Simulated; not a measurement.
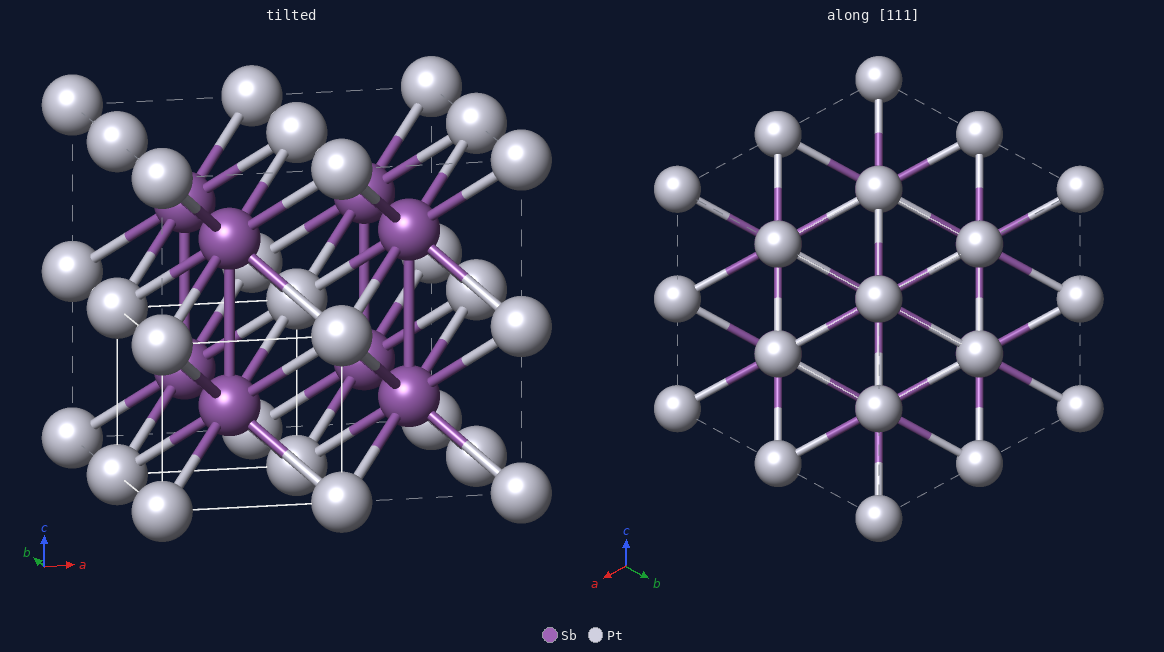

Crystal structure, ball-and-stick style, seen slightly off an axis and along [111]. The drawing covers 2×2×2 cells, and the solid lines enclose one conventional unit cell. Cell: a = 3.466 Å, b = 3.466 Å, c = 3.185 Å, α = 90.00°, β = 90.00°, γ = 90.00°.

The stoichiometry is SbPt. The structure has P4/mmm (No. 123) symmetry and a primitive tetragonal lattice. In the cell are 1 Sb, 1 Pt, which makes 1 formula unit. Within bonding distance, the neighbour counts come to Sb 10 and Pt 8.

The structure comes from a structure as deposited in the Crystallography Open Database, with elements exchanged, so it need not be a known form of the compound. The picture shows the end point of a geometry optimisation with DFT PBEsol, scalar-relativistic, plane waves, PAW.

The PBEsol cell relaxation behind this (2 atoms in its input) took 79 s of wall time on one thread (processor not recorded). The program was a development build.
